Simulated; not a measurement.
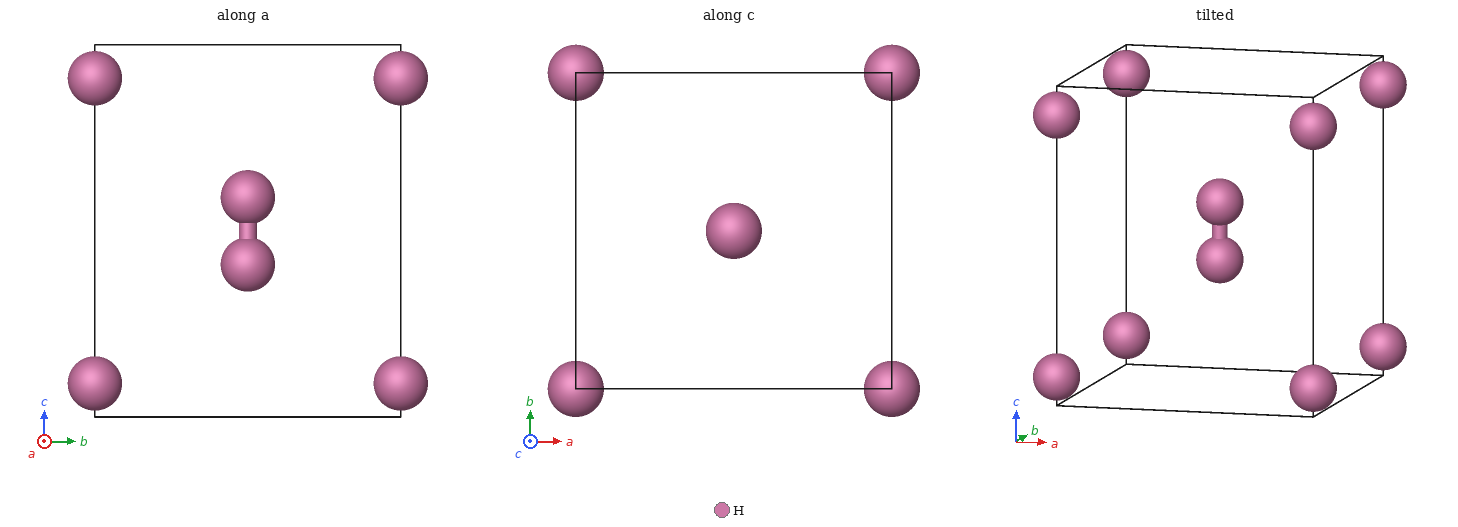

Drawn in the ball-and-stick manner and seen along the a axis, along the c axis and slightly off an axis. The frame is the conventional unit cell; atoms at its boundary are shown with their periodic copies.

Contacts drawn as bonds: H–H up to 0.85 Å (cut-off distances).

What is the number of atoms per cell?

Answer. 4 (hydrogen), counting shared atoms by their share.

What lattice type does the structure have?

Answer. Body-centred tetragonal.

Determine the space group.

Answer. I4/mmm (No. 139), with H on 4e.

Describe the environment of the H atoms.

Answer. Each H has one H.

The cell started as a structure listed in the Materials Project. Earlier steps of the study may have refined or changed the cell and positions. It went into a calculation with the program.

A run of the r2SCAN single point behind this (2 atoms in its input) took 1.3 s on one thread of Arm Neoverse V1. The host was shared with other jobs. The program was a development build.
